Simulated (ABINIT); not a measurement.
Geometry relaxation of P (part 2 of 4)

Continued. System: P (R-3m, 2 atoms in the cell). Method: Kohn-Sham DFT of a periodic cell, LDA, PseudoDojo NC SR LDA v0.4.1 standard, no spin polarisation (ABINIT 10.8.3); cutoff 653.07 eV, 7×7×7 k-mesh, fermi-dirac of 0.05 eV. The structure derives from a Materials Project entry.

Geometry of the input (Å; fractional positions):
```
1.7257  0.9963  3.1297
-1.7257  0.9963  3.1297
0.0000  -1.9927  3.1297
P  0.7729  0.7729  0.7729
P  0.2271  0.2271  0.2271
```

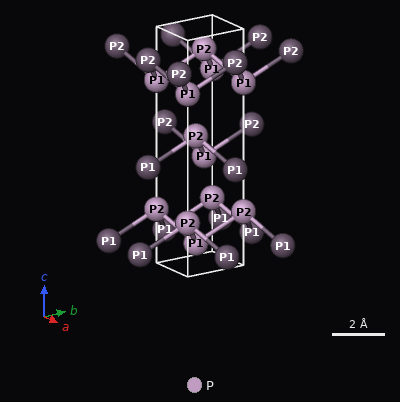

The structure as given in the input (ball-and-stick view of the cell 3 times as large as that of the calculation, set on its symmetry axes, seen slightly off an axis; neighbours outside the cell are drawn fainter; atoms are numbered from 1 in the order of the input).

Output, continued
```
 Cartesian components of stress tensor (hartree/bohr^3)
  sigma(1 1)= -7.23741435E-05  sigma(3 2)= -2.43583115E-13
  sigma(2 2)= -7.23741435E-05  sigma(3 1)=  0.00000000E+00
  sigma(3 3)=  1.77298636E-05  sigma(2 1)=  0.00000000E+00

--- !ResultsGS
iteration_state: {dtset: 1, itime: 3, icycle: 1, }
comment   : Summary of ground state results
lattice_vectors:
- [  3.2089298,   1.8526765,   5.7407385, ]
- [ -3.2089298,   1.8526765,   5.7407385, ]
- [  0.0000000,  -3.7053529,   5.7407385, ]
lattice_lengths: [   6.83269,    6.83269,    6.83269, ]
lattice_angles: [ 56.022,  56.022,  56.022, ] # degrees, (23, 13, 12)
lattice_volume:   2.0477588E+02
convergence: {deltae:  1.066E-14, res2:  3.778E-14, residm:  1.553E-06, diffor: null, }
etotal    :  -1.39123236E+01
entropy   :   0.00000000E+00
fermie    :   3.28156146E-01
cartesian_stress_tensor: # hartree/bohr^3
- [ -7.23741435E-05,   0.00000000E+00,   0.00000000E+00, ]
- [  0.00000000E+00,  -7.23741435E-05,  -2.43583115E-13, ]
- [  0.00000000E+00,  -2.43583115E-13,   1.77298636E-05, ]
pressure_GPa:   1.2457E+00
xred      :
- [  7.7160E-01,   7.7160E-01,   7.7160E-01,  P]
- [  2.2840E-01,   2.2840E-01,   2.2840E-01,  P]
cartesian_forces: # hartree/bohr
- [ -1.79810503E-19,   1.60225333E-13,  -5.67757149E-03, ]
- [  1.79810503E-19,  -1.60225333E-13,   5.67757149E-03, ]
force_length_stats: {min:   5.67757149E-03, max:   5.67757149E-03, mean:   5.67757149E-03, }
...

 Integrated electronic density in atomic spheres:
 ------------------------------------------------
 Atom  Sphere_radius  Integrated_density
    1        2.00000          2.77036298
    2        2.00000          2.77036298

---OUTPUT-----------------------------------------------------------------------

 Cartesian coordinates (xcart) [bohr]
  4.15409272733535E-16  6.01134992042405E-10  1.32886222862986E+01
  5.48407321426991E-18  1.77943262495837E-10  3.93359312225139E+00
 Reduced coordinates (xred)
  7.71597728344603E-01  7.71597728344603E-01  7.71597728344603E-01
  2.28402271655397E-01  2.28402271655397E-01  2.28402271655397E-01
 Cartesian forces (fcart) [Ha/bohr]; max,rms= 5.67757E-03 3.27795E-03 (free atoms)
 -1.79810502643802E-19  1.60225333020780E-13 -5.67757148863385E-03
  1.79810502643802E-19 -1.60225333020780E-13  5.67757148863385E-03
 Gradient of E wrt nuclear positions in reduced coordinates (gred)
  3.25934530582313E-02  3.25934530582313E-02  3.25934530582313E-02
 -3.25934530582313E-02 -3.25934530582313E-02 -3.25934530582313E-02
 Scale of Primitive Cell (acell) [bohr]
  6.83269482112791E+00  6.83269482112791E+00  6.83269482078138E+00
 Real space primitive translations (rprimd) [bohr]
  3.20892976805349E+00  1.85267646565168E+00  5.74073846956894E+00
 -3.20892976805349E+00  1.85267646565168E+00  5.74073846956894E+00
  0.00000000000000E+00 -3.70535293052427E+00  5.74073846941209E+00
 Unitary Cell Volume (ucvol) [Bohr^3]=  2.04775883952203E+02
 Angles (23,13,12)= [degrees]
  5.60222977809854E+01  5.60222977809854E+01  5.60222977795458E+01
 Lengths [Bohr]
  6.83269482112791E+00  6.83269482112791E+00  6.83269482078138E+00
 Stress tensor in cartesian coordinates (strten) [Ha/bohr^3]
 -7.23741435113669E-05  0.00000000000000E+00  0.00000000000000E+00
  0.00000000000000E+00 -7.23741434961243E-05 -2.43583115325321E-13
  0.00000000000000E+00 -2.43583115325321E-13  1.77298635985835E-05
 Total energy (etotal) [Ha]= -1.39123236017429E+01

 Difference of energy with previous step (new-old):
           Absolute (Ha)=-6.13652E-04
           Relative     =-4.41095E-05

--- Iteration: ( 4/50) Internal Cycle: (1/1)
--------------------------------------------------------------------------------

---SELF-CONSISTENT-FIELD CONVERGENCE--------------------------------------------

--- !BeginCycle
iteration_state: {dtset: 1, itime: 4, icycle: 1, }
solver: {iscf: 7, nstep: 80, nline: 4, wfoptalg: 0, }
tolerances: {tolvrs: 1.00E-12, }
...

     iter   Etot(hartree)      deltaE(h)  residm     vres2
 ETOT  1  -13.912415170827    -1.391E+01 1.113E-03 3.255E-02
 ETOT  2  -13.912419193322    -4.022E-06 1.023E-06 3.942E-04
 ETOT  3  -13.912419258674    -6.535E-08 2.625E-07 1.354E-05
 ETOT  4  -13.912419259868    -1.195E-09 2.825E-07 9.371E-08
 ETOT  5  -13.912419259874    -6.056E-12 6.663E-08 9.940E-10
 ETOT  6  -13.912419259875    -2.220E-13 8.890E-08 4.537E-12
 ETOT  7  -13.912419259875     3.197E-14 1.919E-08 3.134E-15

 At SCF step    7       vres2   =  3.13E-15 < tolvrs=  1.00E-12 =>converged.

 Cartesian components of stress tensor (hartree/bohr^3)
  sigma(1 1)= -5.67776698E-05  sigma(3 2)= -2.43715672E-13
  sigma(2 2)= -5.67776698E-05  sigma(3 1)=  0.00000000E+00
  sigma(3 3)=  2.25868358E-05  sigma(2 1)=  0.00000000E+00

--- !ResultsGS
iteration_state: {dtset: 1, itime: 4, icycle: 1, }
comment   : Summary of ground state results
lattice_vectors:
- [  3.2133632,   1.8552361,   5.7331809, ]
- [ -3.2133632,   1.8552361,   5.7331809, ]
- [  0.0000000,  -3.7104722,   5.7331809, ]
lattice_lengths: [   6.82913,    6.82913,    6.82913, ]
lattice_angles: [ 56.138,  56.138,  56.138, ] # degrees, (23, 13, 12)
lattice_volume:   2.0507178E+02
convergence: {deltae:  3.197E-14, res2:  3.134E-15, residm:  1.919E-08, diffor: null, }
etotal    :  -1.39124193E+01
entropy   :   0.00000000E+00
fermie    :   3.27763831E-01
cartesian_stress_tensor: # hartree/bohr^3
- [ -5.67776698E-05,   0.00000000E+00,   0.00000000E+00, ]
- [  0.00000000E+00,  -5.67776698E-05,  -2.43715672E-13, ]
- [  0.00000000E+00,  -2.43715672E-13,   2.25868358E-05, ]
pressure_GPa:   8.9213E-01
xred      :
- [  7.7130E-01,   7.7130E-01,   7.7130E-01,  P]
- [  2.2870E-01,   2.2870E-01,   2.2870E-01,  P]
cartesian_forces: # hartree/bohr
- [  1.47704937E-18,   1.34357821E-13,  -4.76099092E-03, ]
- [ -1.47704937E-18,  -1.34357821E-13,   4.76099092E-03, ]
force_length_stats: {min:   4.76099092E-03, max:   4.76099092E-03, mean:   4.76099092E-03, }
...

 Integrated electronic density in atomic spheres:
 ------------------------------------------------
 Atom  Sphere_radius  Integrated_density
    1        2.00000          2.76896262
    2        2.00000          2.76896262

---OUTPUT-----------------------------------------------------------------------

 Cartesian coordinates (xcart) [bohr]
 -1.32600025127105E-16  6.00111287089227E-10  1.32659920310760E+01
 -9.12990980003166E-17  1.77941159930386E-10  3.93355062410536E+00
 Reduced coordinates (xred)
  7.71299115158717E-01  7.71299115158717E-01  7.71299115158717E-01
  2.28700884841283E-01  2.28700884841283E-01  2.28700884841283E-01
 Cartesian forces (fcart) [Ha/bohr]; max,rms= 4.76099E-03 2.74876E-03 (free atoms)
  1.47704936636256E-18  1.34357820962638E-13 -4.76099092304503E-03
 -1.47704936636256E-18 -1.34357820962638E-13  4.76099092304503E-03
 Gradient of E wrt nuclear positions in reduced coordinates (gred)
  2.72956221539481E-02  2.72956221539481E-02  2.72956221539481E-02
 -2.72956221539481E-02 -2.72956221539481E-02 -2.72956221539481E-02
 Scale of Primitive Cell (acell) [bohr]
  6.82912638911303E+00  6.82912638911303E+00  6.82912638876629E+00
 Real space primitive translations (rprimd) [bohr]
  3.21336321197638E+00  1.85523611569364E+00  5.73318088511281E+00
 -3.21336321197638E+00  1.85523611569364E+00  5.73318088511281E+00
  0.00000000000000E+00 -3.71047223060924E+00  5.73318088495574E+00
 Unitary Cell Volume (ucvol) [Bohr^3]=  2.05071780444904E+02
 Angles (23,13,12)= [degrees]
  5.61384449312689E+01  5.61384449312689E+01  5.61384449298240E+01
 Lengths [Bohr]
  6.82912638911304E+00  6.82912638911304E+00  6.82912638876629E+00
 Stress tensor in cartesian coordinates (strten) [Ha/bohr^3]
 -5.67776697783877E-05  0.00000000000000E+00  0.00000000000000E+00
  0.00000000000000E+00 -5.67776697631174E-05 -2.43715671677081E-13
  0.00000000000000E+00 -2.43715671677081E-13  2.25868358484332E-05
 Total energy (etotal) [Ha]= -1.39124192598747E+01

 Difference of energy with previous step (new-old):
           Absolute (Ha)=-9.56581E-05
           Relative     =-6.87576E-06

--- Iteration: ( 5/50) Internal Cycle: (1/1)
--------------------------------------------------------------------------------

---SELF-CONSISTENT-FIELD CONVERGENCE--------------------------------------------

--- !BeginCycle
iteration_state: {dtset: 1, itime: 5, icycle: 1, }
solver: {iscf: 7, nstep: 80, nline: 4, wfoptalg: 0, }
tolerances: {tolvrs: 1.00E-12, }
...

     iter   Etot(hartree)      deltaE(h)  residm     vres2
 ETOT  1  -13.912548715226    -1.391E+01 2.152E-02 1.145E+00
 ETOT  2  -13.912699288473    -1.506E-04 3.223E-06 2.567E-02
 ETOT  3  -13.912703394883    -4.106E-06 1.210E-06 5.580E-04
 ETOT  4  -13.912703447958    -5.308E-08 5.365E-07 3.563E-06
 ETOT  5  -13.912703448204    -2.452E-10 1.663E-07 3.551E-08
 ETOT  6  -13.912703448207    -3.240E-12 7.797E-08 1.562E-10
 ETOT  7  -13.912703448207     5.151E-14 3.760E-08 1.090E-12
 ETOT  8  -13.912703448207    -9.059E-14 1.536E-08 1.174E-14

 At SCF step    8       vres2   =  1.17E-14 < tolvrs=  1.00E-12 =>converged.

 Cartesian components of stress tensor (hartree/bohr^3)
  sigma(1 1)= -5.25306294E-06  sigma(3 2)= -2.48577339E-13
  sigma(2 2)= -5.25306292E-06  sigma(3 1)=  0.00000000E+00
  sigma(3 3)=  6.02775587E-06  sigma(2 1)=  0.00000000E+00

--- !ResultsGS
iteration_state: {dtset: 1, itime: 5, icycle: 1, }
comment   : Summary of ground state results
lattice_vectors:
- [  3.2295977,   1.8646091,   5.6413611, ]
- [ -3.2295977,   1.8646091,   5.6413611, ]
- [  0.0000000,  -3.7292182,   5.6413611, ]
lattice_lengths: [   6.76255,    6.76255,    6.76255, ]
lattice_angles: [ 57.054,  57.054,  57.054, ] # degrees, (23, 13, 12)
lattice_volume:   2.0383154E+02
convergence: {deltae: -9.059E-14, res2:  1.174E-14, residm:  1.536E-08, diffor: null, }
etotal    :  -1.39127034E+01
entropy   :   0.00000000E+00
fermie    :   3.31850746E-01
cartesian_stress_tensor: # hartree/bohr^3
- [ -5.25306294E-06,   0.00000000E+00,   0.00000000E+00, ]
- [  0.00000000E+00,  -5.25306292E-06,  -2.48577339E-13, ]
- [  0.00000000E+00,  -2.48577339E-13,   6.02775587E-06, ]
pressure_GPa:   4.3919E-02
xred      :
- [  7.6908E-01,   7.6908E-01,   7.6908E-01,  P]
- [  2.3092E-01,   2.3092E-01,   2.3092E-01,  P]
cartesian_forces: # hartree/bohr
- [ -8.35293048E-20,   9.09028156E-15,  -3.22113287E-04, ]
- [  8.35293048E-20,  -9.09028156E-15,   3.22113287E-04, ]
force_length_stats: {min:   3.22113287E-04, max:   3.22113287E-04, mean:   3.22113287E-04, }
...

 Integrated electronic density in atomic spheres:
 ------------------------------------------------
 Atom  Sphere_radius  Integrated_density
    1        2.00000          2.76418257
    2        2.00000          2.76418257

---OUTPUT-----------------------------------------------------------------------

 Cartesian coordinates (xcart) [bohr]
 -5.36021232482954E-16  5.88805327689559E-10  1.30160500453239E+01
 -2.66625353219277E-16  1.76787062137573E-10  3.90803314354800E+00
 Reduced coordinates (xred)
  7.69084499294020E-01  7.69084499294020E-01  7.69084499294020E-01
  2.30915500705980E-01  2.30915500705980E-01  2.30915500705980E-01
 Cartesian forces (fcart) [Ha/bohr]; max,rms= 3.22113E-04 1.85972E-04 (free atoms)
 -8.35293048204571E-20  9.09028156157557E-15 -3.22113287017577E-04
  8.35293048204571E-20 -9.09028156157557E-15  3.22113287017577E-04
 Gradient of E wrt nuclear positions in reduced coordinates (gred)
  1.81715735524215E-03  1.81715735524215E-03  1.81715735524215E-03
 -1.81715735524215E-03 -1.81715735524215E-03 -1.81715735524215E-03
 Scale of Primitive Cell (acell) [bohr]
  6.76254562241556E+00  6.76254562241556E+00  6.76254562206920E+00
 Real space primitive translations (rprimd) [bohr]
  3.22959772855755E+00  1.86460911820777E+00  5.64136106300991E+00
 -3.22959772855755E+00  1.86460911820777E+00  5.64136106300991E+00
  0.00000000000000E+00 -3.72921823564995E+00  5.64136106285205E+00
 Unitary Cell Volume (ucvol) [Bohr^3]=  2.03831538083379E+02
 Angles (23,13,12)= [degrees]
  5.70537996053279E+01  5.70537996053279E+01  5.70537996038413E+01
 Lengths [Bohr]
  6.76254562241556E+00  6.76254562241556E+00  6.76254562206920E+00
 Stress tensor in cartesian coordinates (strten) [Ha/bohr^3]
 -5.25306293586636E-06  0.00000000000000E+00  0.00000000000000E+00
  0.00000000000000E+00 -5.25306292016884E-06 -2.48577339091243E-13
  0.00000000000000E+00 -2.48577339091243E-13  6.02775587063998E-06
 Total energy (etotal) [Ha]= -1.39127034482070E+01

 Difference of energy with previous step (new-old):
           Absolute (Ha)=-2.84188E-04
           Relative     =-2.04267E-05

--- Iteration: ( 6/50) Internal Cycle: (1/1)
--------------------------------------------------------------------------------

---SELF-CONSISTENT-FIELD CONVERGENCE--------------------------------------------

--- !BeginCycle
iteration_state: {dtset: 1, itime: 6, icycle: 1, }
solver: {iscf: 7, nstep: 80, nline: 4, wfoptalg: 0, }
tolerances: {tolvrs: 1.00E-12, }
...

     iter   Etot(hartree)      deltaE(h)  residm     vres2
 ETOT  1  -13.912706036345    -1.391E+01 5.494E-07 1.582E-02
 ETOT  2  -13.912708128747    -2.092E-06 6.783E-08 3.756E-04
 ETOT  3  -13.912708187803    -5.906E-08 1.682E-08 9.381E-06
 ETOT  4  -13.912708188722    -9.185E-10 9.729E-09 4.857E-08
 ETOT  5  -13.912708188725    -3.093E-12 3.228E-09 4.508E-10
 ETOT  6  -13.912708188725     6.395E-14 2.113E-09 2.584E-12
 ETOT  7  -13.912708188725    -6.750E-14 7.044E-10 2.017E-14

 At SCF step    7       vres2   =  2.02E-14 < tolvrs=  1.00E-12 =>converged.

 Cartesian components of stress tensor (hartree/bohr^3)
  sigma(1 1)= -2.59907065E-06  sigma(3 2)= -2.49246638E-13
  sigma(2 2)= -2.59907063E-06  sigma(3 1)=  0.00000000E+00
  sigma(3 3)=  3.89002584E-06  sigma(2 1)=  0.00000000E+00

--- !ResultsGS
iteration_state: {dtset: 1, itime: 6, icycle: 1, }
comment   : Summary of ground state results
lattice_vectors:
- [  3.2310452,   1.8654448,   5.6294096, ]
- [ -3.2310452,   1.8654448,   5.6294096, ]
- [  0.0000000,  -3.7308896,   5.6294096, ]
lattice_lengths: [   6.75350,    6.75350,    6.75350, ]
lattice_angles: [ 57.165,  57.165,  57.165, ] # degrees, (23, 13, 12)
lattice_volume:   2.0358207E+02
convergence: {deltae: -6.750E-14, res2:  2.017E-14, residm:  7.044E-10, diffor: null, }
etotal    :  -1.39127082E+01
entropy   :   0.00000000E+00
fermie    :   3.32290494E-01
cartesian_stress_tensor: # hartree/bohr^3
- [ -2.59907065E-06,   0.00000000E+00,   0.00000000E+00, ]
- [  0.00000000E+00,  -2.59907063E-06,  -2.49246638E-13, ]
- [  0.00000000E+00,  -2.49246638E-13,   3.89002584E-06, ]
pressure_GPa:   1.2829E-02
xred      :
- [  7.6884E-01,   7.6884E-01,   7.6884E-01,  P]
- [  2.3116E-01,   2.3116E-01,   2.3116E-01,  P]
cartesian_forces: # hartree/bohr
- [  1.75103219E-20,   4.31423701E-15,  -1.52875422E-04, ]
- [ -1.75103219E-20,  -4.31423701E-15,   1.52875422E-04, ]
force_length_stats: {min:   1.52875422E-04, max:   1.52875422E-04, mean:   1.52875422E-04, }
...

 Integrated electronic density in atomic spheres:
 ------------------------------------------------
 Atom  Sphere_radius  Integrated_density
    1        2.00000          2.76568604
    2        2.00000          2.76568604

---OUTPUT-----------------------------------------------------------------------
```

Timing: the LDA cell relaxation behind this (2 atoms in its input) took 2.2 min of wall time on one thread of Arm Neoverse V2. The command was `abinit run.abi > log 2>&1`. The host was shared, so the time is rough.
